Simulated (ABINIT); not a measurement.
Geometry relaxation, with input and output: Si (part 1 of 2)

The run: geometry relaxation of Si (Fd-3m, 2 atoms in the cell). Method and program: Kohn-Sham DFT of a periodic cell, PBE, JTH PAW PBE v2.0, no spin polarisation (ABINIT 10.8.3).

The structure derives from a Materials Project entry.

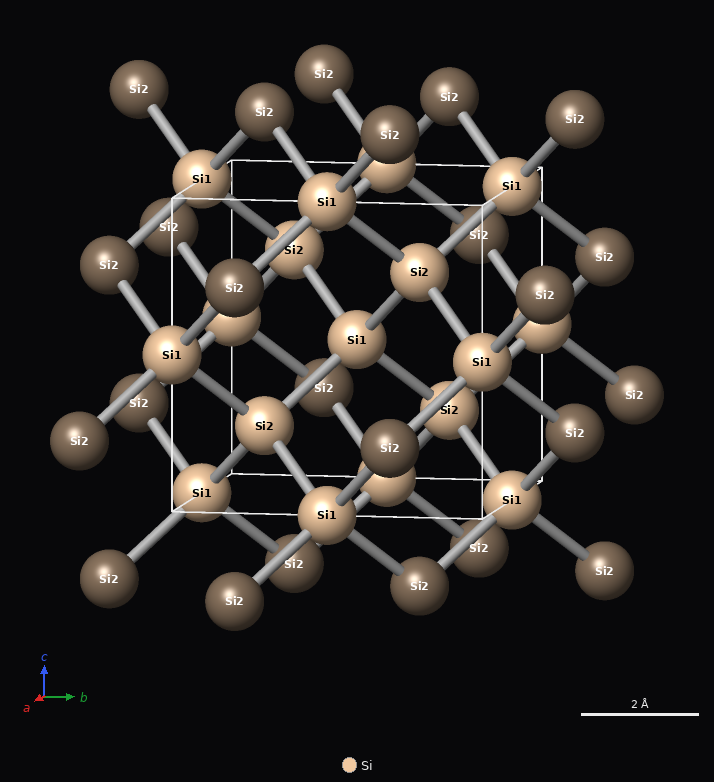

Figure 1. The structure as given in the input (ball-and-stick view of the cell 4 times as large as that of the calculation, set on its symmetry axes, seen slightly off an axis; neighbours outside the cell are drawn fainter; atoms are numbered from 1 in the order of the input). An atom can appear more than once, as a periodic image.

**Key numbers**

```tsv
quantity	value
outcome	converged
space group (tolerance 0.01 Å)	Fd-3m (227)
electrons treated	8
free energy	−216.9610 eV
Fermi energy	5.415 eV
gap on the k-point mesh	0.66 eV
pressure	0.01 GPa
final volume	40.88 Å³
largest force (length of the vector) at the end	under 0.001 eV/Å
final cell	a = 3.867 Å, b = 3.867 Å, c = 3.867 Å, α = 60.00°, β = 60.00°, γ = 60.00°
hardware	1 thread of Intel Xeon (Granite Rapids), 144 GiB of memory available, shared host
```

**Input**
```
pp_dirpath "./"
pseudos "Si.GGA_PBE-JTH.xml"

acell 3*1.0
rprim
     0.0000000000     5.1435532945     5.1435532945
     5.1435532945     0.0000000000     5.1435532945
     5.1435532945     5.1435532945     0.0000000000
ntypat 1
znucl 14
natom 2
typat 1 1
xcart
     5.1435532945     5.1435532945     5.1435532945
     7.7153299417     7.7153299417     7.7153299417
chkprim 0
chksymtnons 0
tolsym 1.0e-6

ecut 15.0
pawecutdg 30.0
pawxcdev 0

kptopt 1
ngkpt 8 8 8
nshiftk 1
shiftk 0.0 0.0 0.0

ixc 11

nband 8
occopt 3
tsmear 0.05 eV

nstep 100
tolvrs 1.0e-9

iomode 3
prtwf 0
prtden 0
prteig 0
prtebands 0
enunit 1

ionmov 22
ntime 60
tolmxf 0.0002
optcell 2
dilatmx 1.08
ecutsm 0.5
```

Launch command:
```bash
abinit run.abi > log 2>&1
```

**Output**
```
.Version 10.8.3 of ABINIT
 Symmetries : space group Fd -3 m (#227); Bravais cF (face-center cubic)
================================================================================
 Values of the parameters that define the memory need of the present run
     intxc =       0    ionmov =      22      iscf =      17    lmnmax =       8
     lnmax =       4     mgfft =      30  mpssoang =       2    mqgrid =    3001
     natom =       2  nloc_mem =       2    nspden =       1   nspinor =       1
    nsppol =       1      nsym =      48    n1xccc =       1    ntypat =       1
    occopt =       3   xclevel =       2
       mpw =         961          nfft =       27000          nkpt =          29
 PAW method is used; the additional fine FFT grid is defined by:
   mgfftf=        40    nfftf =     64000
================================================================================
================================================================================

--------------------------------------------------------------------------------
------------- Echo of variables that govern the present computation ------------
--------------------------------------------------------------------------------
 -outvars: echo values of preprocessed input variables --------
            acell      1.0000000000E+00  1.0000000000E+00  1.0000000000E+00 Bohr
              amu      2.80855000E+01
          chkprim           0
      chksymtnons           0
          dilatmx      1.08000000E+00
             ecut      1.50000000E+01 Hartree
           ecutsm      5.00000000E-01 Hartree
           enunit           1
           ionmov          22
              ixc          11
         kptrlatt        8    0    0      0    8    0      0    0    8
          kptrlen      5.81926626E+01
            natom           2
            nband           8
            ngfft          30      30      30
          ngfftdg          40      40      40
             nkpt          29
            nstep         100
             nsym          48
            ntime          60
           ntypat           1
           occopt           3
          optcell           2
        pawecutdg      3.00000000E+01 Hartree
         pawxcdev           0
           prtden           0
        prtebands           0
           prteig           0
            prtwf           0
            rprim      0.0000000000E+00  5.1435532945E+00  5.1435532945E+00
                       5.1435532945E+00  0.0000000000E+00  5.1435532945E+00
                       5.1435532945E+00  5.1435532945E+00  0.0000000000E+00
          spgroup         227
           tolmxf      2.00000000E-04
           tolsym      1.00000000E-06
           tolvrs      1.00000000E-09
           tsmear      1.83746611E-03 Hartree
            typat      1  1
           useylm           1
           xangst      2.7218511847E+00  2.7218511847E+00  2.7218511847E+00
                       4.0827767770E+00  4.0827767770E+00  4.0827767770E+00
            xcart      5.1435532945E+00  5.1435532945E+00  5.1435532945E+00
                       7.7153299417E+00  7.7153299417E+00  7.7153299417E+00
             xred      5.0000000000E-01  5.0000000000E-01  5.0000000000E-01
                       7.5000000000E-01  7.5000000000E-01  7.5000000000E-01
            znucl       14.00000

================================================================================

 chkinp: Checking input parameters for consistency.

================================================================================
== DATASET  1 ==================================================================

--- !DatasetInfo
iteration_state: {dtset: 1, }
dimensions: {natom: 2, nkpt: 29, mband: 8, nsppol: 1, nspinor: 1, nspden: 1, mpw: 961, }
cutoff_energies: {ecut:  15.0, pawecutdg:  30.0, }
electrons: {nelect:   8.00000000E+00, charge:   0.00000000E+00, occopt:   3.00000000E+00, tsmear:   1.83746611E-03, }
meta: {optdriver: 0, ionmov: 22, optcell: 2, iscf: 17, paral_kgb: 0, }
...

 Exchange-correlation functional for the present dataset will be:
  GGA: Perdew-Burke-Ernzerhof functional - ixc=11
  J.P.Perdew, K.Burke, M.Ernzerhof, PRL 77, 3865 (1996)

 Real(R)+Recip(G) space primitive vectors, cartesian coordinates (Bohr,Bohr^-1):
 R(1)=  0.0000000  5.1435533  5.1435533  G(1)= -0.0972091  0.0972091  0.0972091
 R(2)=  5.1435533  0.0000000  5.1435533  G(2)=  0.0972091 -0.0972091  0.0972091
 R(3)=  5.1435533  5.1435533  0.0000000  G(3)=  0.0972091  0.0972091 -0.0972091
 Unit cell volume ucvol=  2.7215714E+02 bohr^3
 Angles (23,13,12)=  6.00000000E+01  6.00000000E+01  6.00000000E+01 degrees

 Coarse grid specifications (used for wave-functions):

 getcut: wavevector=  0.0000  0.0000  0.0000  ngfft=  30  30  30
         ecut(hartree)=     17.496   => boxcut(ratio)=   2.19276

 Fine grid specifications (used for densities):

 getcut: wavevector=  0.0000  0.0000  0.0000  ngfft=  40  40  40
         ecut(hartree)=     34.992   => boxcut(ratio)=   2.06506

--- Pseudopotential description ------------------------------------------------
- pspini: atom type   1  psp file is ./Si.GGA_PBE-JTH.xml
 Pseudopotential format is: paw10
 basis_size (lnmax)=  4 (lmn_size=  8), orbitals=   0   0   1   1
 Spheres core radius: rc_sph= 1.90944987
 Shapefunction is BESSEL type: shapef(r,l)=aa(1,l)*jl(q(1,l)*r)+aa(2,l)*jl(q(2,l)*r)
 Radius for shape functions =  1.60149249
 Compensation charge density is not taken into account in XC energy/potential

   7.57164669E+01                                ecore*ucvol(ha*bohr**3)
--------------------------------------------------------------------------------

================================================================================

=== [ionmov=22] Limited-memory Broyden-Fletcher-Goldfarb-Shanno method
================================================================================

--- Iteration: ( 1/60) Internal Cycle: (1/1)
--------------------------------------------------------------------------------

---SELF-CONSISTENT-FIELD CONVERGENCE--------------------------------------------

--- !BeginCycle
iteration_state: {dtset: 1, itime: 1, icycle: 1, }
solver: {iscf: 17, nstep: 100, nline: 4, wfoptalg: 10, }
tolerances: {tolvrs: 1.00E-09, }
...

     iter   Etot(hartree)      deltaE(h)  residm     nres2
 ETOT  1  -7.9599229177622    -7.960E+00 7.865E-02 2.838E+00
 ETOT  2  -7.9741969649883    -1.427E-02 7.694E-03 5.351E-01
 ETOT  3  -7.9729464690883     1.250E-03 1.116E-03 1.003E-02
 ETOT  4  -7.9730389385058    -9.247E-05 3.106E-04 3.037E-03
 ETOT  5  -7.9730914255934    -5.249E-05 7.098E-05 4.547E-05
 ETOT  6  -7.9730918638395    -4.382E-07 8.071E-05 3.992E-06
 ETOT  7  -7.9730921589625    -2.951E-07 2.071E-05 3.644E-07
 ETOT  8  -7.9730921886651    -2.970E-08 1.754E-05 2.246E-08
 ETOT  9  -7.9730921942944    -5.629E-09 1.211E-05 4.776E-09
 ETOT 10  -7.9730921954545    -1.160E-09 7.826E-06 1.464E-09
 ETOT 11  -7.9730921957460    -2.914E-10 6.801E-06 2.120E-10

 At SCF step   11       nres2   =  2.12E-10 < tolvrs=  1.00E-09 =>converged.

 Cartesian components of stress tensor (hartree/bohr^3)
  sigma(1 1)= -4.27370392E-05  sigma(3 2)=  0.00000000E+00
  sigma(2 2)= -4.27370392E-05  sigma(3 1)=  0.00000000E+00
  sigma(3 3)= -4.27370392E-05  sigma(2 1)=  0.00000000E+00

--- !ResultsGS
iteration_state: {dtset: 1, itime: 1, icycle: 1, }
comment   : Summary of ground state results
lattice_vectors:
- [  0.0000000,   5.1435533,   5.1435533, ]
- [  5.1435533,   0.0000000,   5.1435533, ]
- [  5.1435533,   5.1435533,   0.0000000, ]
lattice_lengths: [   7.27408,    7.27408,    7.27408, ]
lattice_angles: [ 60.000,  60.000,  60.000, ] # degrees, (23, 13, 12)
lattice_volume:   2.7215714E+02
convergence: {deltae: -2.914E-10, res2:  2.120E-10, residm:  6.801E-06, diffor: null, }
etotal    :  -7.97309220E+00
entropy   :   0.00000000E+00
fermie    :   2.03310598E-01
cartesian_stress_tensor: # hartree/bohr^3
- [ -4.27370392E-05,   0.00000000E+00,   0.00000000E+00, ]
- [  0.00000000E+00,  -4.27370392E-05,   0.00000000E+00, ]
- [  0.00000000E+00,   0.00000000E+00,  -4.27370392E-05, ]
pressure_GPa:   1.2574E+00
xred      :
- [  5.0000E-01,   5.0000E-01,   5.0000E-01, Si]
- [  7.5000E-01,   7.5000E-01,   7.5000E-01, Si]
cartesian_forces: # hartree/bohr
- [ -1.30874761E-29,   6.54373803E-29,  -1.17787284E-28, ]
- [  1.30874761E-29,  -6.54373803E-29,   1.17787284E-28, ]
force_length_stats: {min:   1.35377905E-28, max:   1.35377905E-28, mean:   1.35377905E-28, }
...

 Integrated electronic density in atomic spheres:
 ------------------------------------------------
 Atom  Sphere_radius  Integrated_density
    1        1.90945          1.53570744
    2        1.90945          1.53570744

---OUTPUT-----------------------------------------------------------------------

 Cartesian coordinates (xcart) [bohr]
  5.14355329447500E+00  5.14355329447500E+00  5.14355329447500E+00
  7.71532994172500E+00  7.71532994172500E+00  7.71532994172500E+00
 Reduced coordinates (xred)
  4.99999999997570E-01  4.99999999997570E-01  4.99999999997570E-01
  7.49999999997570E-01  7.49999999997570E-01  7.49999999997570E-01
 Cartesian forces (fcart) [Ha/bohr]; max,rms= 1.17787E-28 7.81605E-29 (free atoms)
 -1.30874760548978E-29  6.54373802744892E-29 -1.17787284494081E-28
  1.30874760548979E-29 -6.54373802744892E-29  1.17787284494081E-28
 Gradient of E wrt nuclear positions in reduced coordinates (gred)
  2.69264522315439E-28  6.73161305788597E-28 -2.69264522315439E-28
 -2.69264522315439E-28 -6.73161305788597E-28  2.69264522315439E-28
 Scale of Primitive Cell (acell) [bohr]
  1.00000000000000E+00  1.00000000000000E+00  1.00000000000000E+00
 Real space primitive translations (rprimd) [bohr]
  0.00000000000000E+00  5.14355329450000E+00  5.14355329450000E+00
  5.14355329450000E+00  0.00000000000000E+00  5.14355329450000E+00
  5.14355329450000E+00  5.14355329450000E+00  0.00000000000000E+00
 Unitary Cell Volume (ucvol) [Bohr^3]=  2.72157137188772E+02
 Angles (23,13,12)= [degrees]
  6.00000000000000E+01  6.00000000000000E+01  6.00000000000000E+01
 Lengths [Bohr]
  7.27408282787071E+00  7.27408282787071E+00  7.27408282787071E+00
 Stress tensor in cartesian coordinates (strten) [Ha/bohr^3]
 -4.27370391859268E-05  0.00000000000000E+00  0.00000000000000E+00
  0.00000000000000E+00 -4.27370391859268E-05  0.00000000000000E+00
  0.00000000000000E+00  0.00000000000000E+00 -4.27370391859268E-05
 Total energy (etotal) [Ha]= -7.97309219574596E+00

--- Iteration: ( 2/60) Internal Cycle: (1/1)
--------------------------------------------------------------------------------

---SELF-CONSISTENT-FIELD CONVERGENCE--------------------------------------------

--- !BeginCycle
iteration_state: {dtset: 1, itime: 2, icycle: 1, }
solver: {iscf: 17, nstep: 100, nline: 4, wfoptalg: 10, }
tolerances: {tolvrs: 1.00E-09, }
...
```
